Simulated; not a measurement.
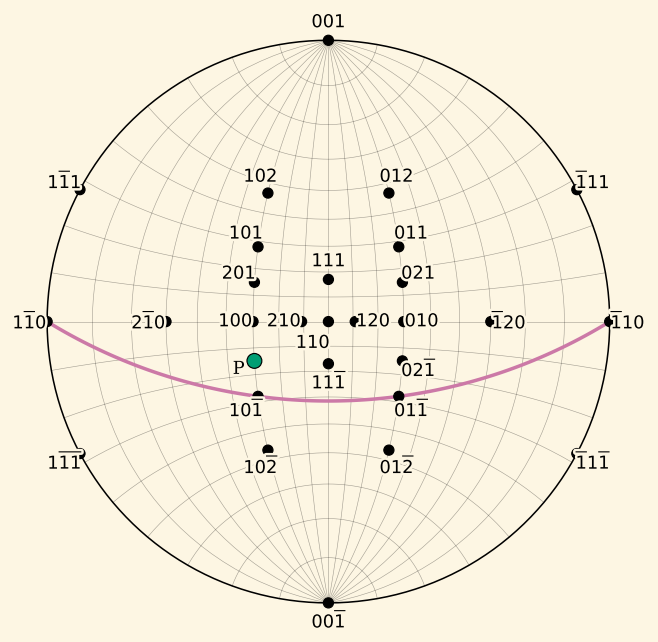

Stereographic projection of plane normals (upper hemisphere) centred on (1 1 0). Crystal: ZrSe2, a calculation's input that goes back to an entry of the Crystallography Open Database (an earlier step may have relaxed or displaced it). Geometry calculated from the standardised cell; symmetry tolerance 0.002 Å.

a = 3.798 Å, b = 3.798 Å, c = 6.192 Å, α = 90.00°, β = 90.00°, γ = 120.00°.

**Index the pole marked P.**

P is (2 0 −1), in four indices (2 0 −2 −1), 33.2° from the centre.

**Which zone does the coloured great circle trace?**

The zone [1 1 1]: its poles satisfy h + k + l = 0.

**What is the angle between the normals of (0 1 1) and (1 −1 1), and what are their d_hkl = 1/|g|?**

99.8°; d = 2.905 Å and 2.905 Å.

The PBEsol single point behind this (18 atoms in its input) needed 8.1 s on 4 threads of Arm Neoverse V2. The host was shared, and the program was a development build.
